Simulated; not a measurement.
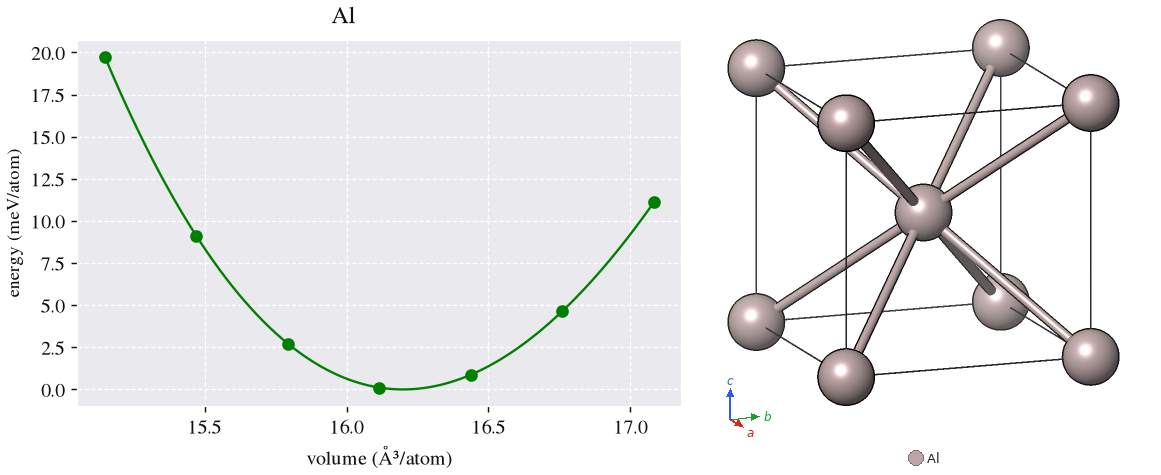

The plot gives the computed energy against volume for Al, space group Im-3m (No. 229). The conventional cell is drawn beside the plot.

The given structure:
```cif
data_structure
_symmetry_space_group_name_H-M 'P 1'
_symmetry_Int_Tables_number 1
_cell_length_a 2.7561
_cell_length_b 2.7561
_cell_length_c 2.7561
_cell_angle_alpha 109.471
_cell_angle_beta 109.471
_cell_angle_gamma 109.471
_cell_volume 16.12
loop_
_atom_site_label
_atom_site_type_symbol
_atom_site_fract_x
_atom_site_fract_y
_atom_site_fract_z
_atom_site_occupancy
Al1 Al 0.00000 0.00000 0.00000 1
```

Calculation: plane-wave DFT, no spin polarisation; energies at scaled volumes of the given cell, shape and fractions fixed, counted from the fit's minimum, third-order Birch-Murnaghan fit. Level: r2SCAN.

- k mesh: 12×12×12
- occupations: Fermi–Dirac
- smearing width: 0.05 eV
- potentials: built-in PAW
- wave cutoff: 500 eV
- density cutoff: 2000 eV

This calculation gives: equilibrium volume 16.20 Å³/atom and bulk modulus 81.8 GPa.

Now the level changes from r2SCAN to LDA. The second calculation uses wave cutoff 420.0 eV. Predict the effect.

The equilibrium volume hardly changes (16.20 and 16.22 Å³/atom) and the bulk modulus falls from 81.8 to 74.3 GPa (−9.2 %).

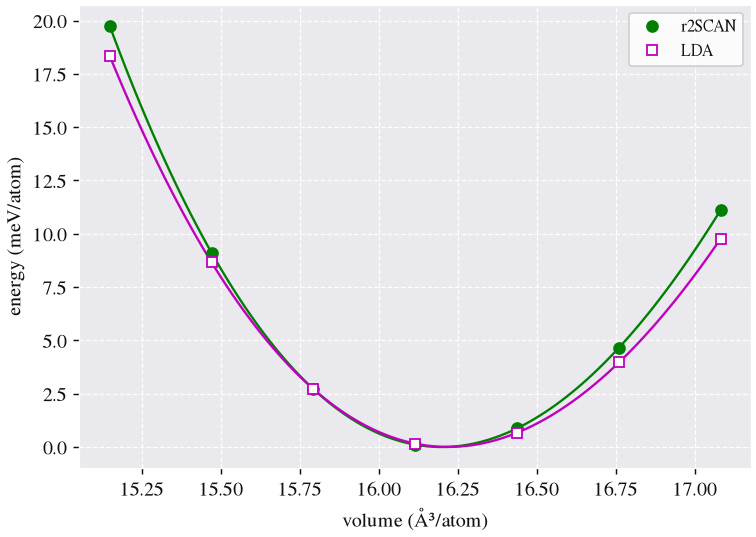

The two results together.

V0 and the bulk modulus come from third-order Birch–Murnaghan fits.

Wall time of the runs: LDA single point (7 runs), 0.45 to 0.78 s each; r2SCAN single point (7 runs), 0.81 to 1.2 s each; LDA equation of state, 4.2 s; r2SCAN equation of state, 6.6 s. They ran on 2 threads of AMD EPYC 7R13 (Zen 3). The times give a sense of scale, and aren't a controlled comparison. The hosts were shared, and the program was a development build.
